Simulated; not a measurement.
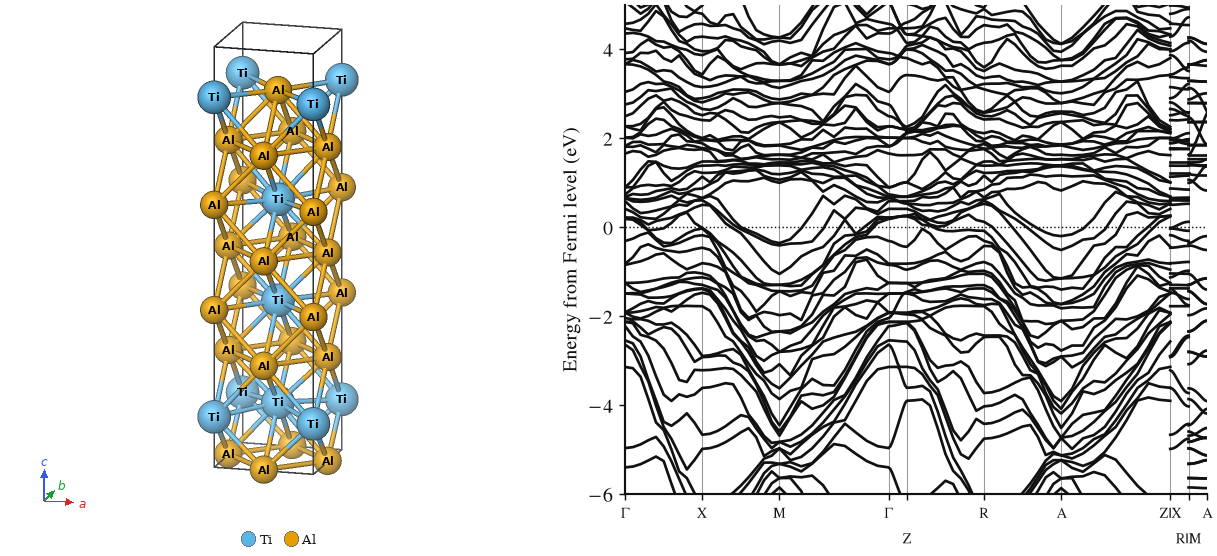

Band structure, beside the structure. Energies are counted from the Fermi level.

The material is Ti₅Al₁₁, space group P4mm (No. 99), 16 atoms in the cell; a = 3.90 Å, b = 3.90 Å, c = 16.38 Å, α = 90.00°, β = 90.00°, γ = 90.00°.

DFT PBEsol, scalar-relativistic, plane waves, PAW, no spin polarisation, 10×10×4 k mesh.

Q: Is there a gap at the Fermi level?

A: A metal: 5 bands cross the Fermi level along this path.

Q: Which levels at A lie nearest to the Fermi level?

A: At A the nearest levels lie 0.20 eV below and 0.82 eV above the Fermi level.

Timing: the PBEsol single point behind this (16 atoms in its input) needed 1.9 min (wall time) on 4 threads of virtual AMD Turin (Zen 5), with a peak memory of 2.3 GiB. The host was shared with other jobs. The program was a development build.
